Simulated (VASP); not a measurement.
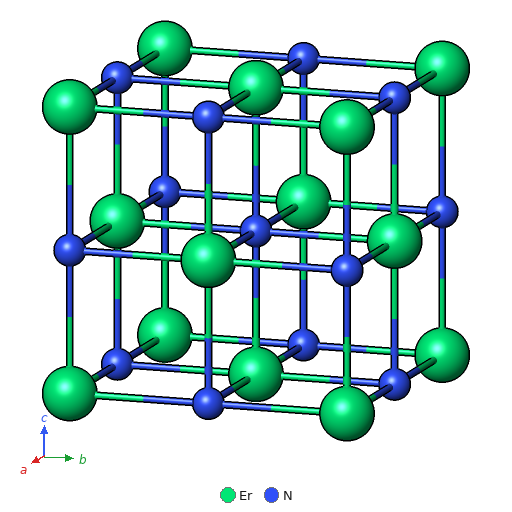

System: ErN, space group Fm-3m (No. 225). The picture shows the conventional cell.

The given structure:
```cif
data_structure
_symmetry_space_group_name_H-M 'P 1'
_symmetry_Int_Tables_number 1
_cell_length_a 3.4281
_cell_length_b 3.4281
_cell_length_c 3.4281
_cell_angle_alpha 60.000
_cell_angle_beta 60.000
_cell_angle_gamma 60.000
_cell_volume 28.49
loop_
_atom_site_label
_atom_site_type_symbol
_atom_site_fract_x
_atom_site_fract_y
_atom_site_fract_z
_atom_site_occupancy
Er1 Er 0.00000 0.00000 0.00000 1
N1 N 0.50000 0.50000 0.50000 1
```

How it was computed, with VASP 6.6.1: plane-wave DFT, collinear spins; energies at scaled volumes of the given cell, shape and fractions fixed, counted from the fit's minimum, third-order Birch-Murnaghan fit. Level: PBE, collinear spin.

k mesh 9×9×9; occupations Fermi–Dirac; smearing width 0.05 eV; potentials VASP PAW PBE potentials, recommended; wave cutoff 520 eV.

What does the calculation give for the energy and pressure against volume? The volume takes the values 13.39, 13.67, 13.96, 14.24, 14.53, 14.81, 15.10 Å³/atom.

A third-order Birch–Murnaghan fit gives V0 = 14.29 Å³/atom, B0 = 146 GPa and B′ = 4.0. The energy is 28.87 meV/atom at volume 13.39 Å³/atom and 19.12 meV/atom at 15.10 Å³/atom; the lowest computed point is at volume 14.24 Å³/atom (0.06 meV/atom), and no other minimum shows. The pressure falls from 10.75 GPa at volume 13.39 Å³/atom to −7.30 GPa at 15.10 Å³/atom, and changes sign near 14.28 Å³/atom.

```tsv
volume (Å³/atom)	energy (meV/atom)	pressure (GPa)
13.39	28.87	10.75
13.67	13.02	6.93
13.96	3.62	3.51
14.24	0.06	0.34
14.53	1.79	-2.47
14.81	8.30	-5.08
15.10	19.12	-7.30
```

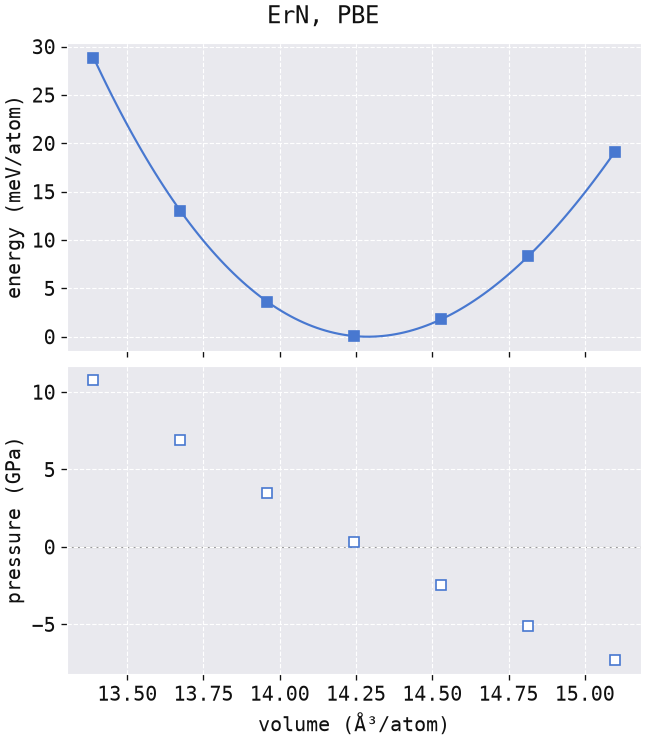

Keep in mind: may lie on a higher state.

Wall-clock times with 2 atoms in the input: PBE single point, 3.2 min; PBE equation of state (7 runs), 3.2 to 30 min each. They ran on one MPI rank of Intel Xeon Platinum 8488C (Sapphire Rapids). Launch command: `mpirun -np 1 vasp_std > vasp.out`. The times give a sense of scale, and aren't a controlled comparison. The hosts were shared, so the times are rough.
